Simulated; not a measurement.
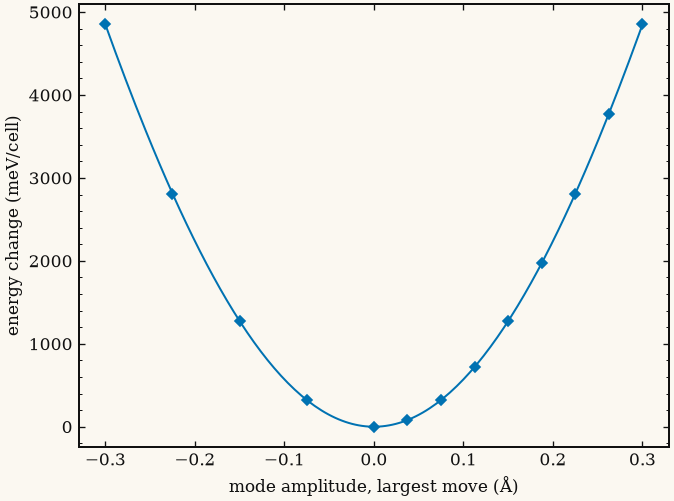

Method: a normal mode of the cell frozen into a crystal at growing amplitude, by plane-wave density functional theory with PAW datasets, free energies less that of the undisturbed cell; scalar-relativistic. Level: PBE, no spin polarisation.

wave cutoff 420 eV; k mesh 8×8×4; occupations Gaussian; smearing width 0.05 eV; k shift (0, 0, 0) (mesh steps); start relaxed.

Structure:
```xyz
8
Lattice="3.1683 0.0000 0.0000 0.0000 3.1683 0.0000 0.0000 0.0000 8.9263" Properties=species:S:1:pos:R:3 pbc="T T T"
Al    1.5841    1.5841    2.2316
Al    1.5841    1.5841    6.6947
Ga    0.0000    0.0000    4.4631
Ga    0.0000    0.0000    0.0000
N     1.5841    0.0000    3.2950
N     1.5841    0.0000    7.7582
N     0.0000    1.5841    1.1681
N     0.0000    1.5841    5.6313
```

Displacement pattern for amplitude 1 (x, y, z for each atom, in the order of the cell):
```
atom     x     y      z
 Al1  0.00  0.00   0.00
 Al2  0.00  0.00   0.00
 Ga3  0.00  0.00   0.22
 Ga4  0.00  0.00  -0.22
  N5  0.00  0.00  -1.00
  N6  0.00  0.00   1.00
  N7  0.00  0.00   1.00
  N8  0.00  0.00  -1.00
```

Energy change against mode amplitude for AlGaN₂, space group P-4m2 (No. 115).

The points at mode amplitude −0.225, −0.075, 0.15 and 0.3 follow from computed ones by symmetry.

The energy rises on both sides of the starting structure, which is therefore the lowest of these points. The energy change is 4850.4 meV/cell at mode amplitude −0.3000 Å and 4850.4 meV/cell at 0.3000 Å; the lowest computed point is at mode amplitude 0.0000 Å (0.0 meV/cell). The harmonic force constant k (E = k x²/2 near the start) is 115 eV/Å². The phonon wavenumber is 705 cm⁻¹.

Run times: 9 of the runs behind this (PBE single point; inputs of 8 atoms) took 5.6 to 9.7 s of wall time each (median 6.1 s), on 2 threads of Arm Neoverse V1. Launch command: `dft run input.yaml --threads 2 --pin off --max-ram 5120MiB --backend cpu --events-out ev --progress --plain --runs-dir out`. The hosts were shared with other jobs. The program was a development build.
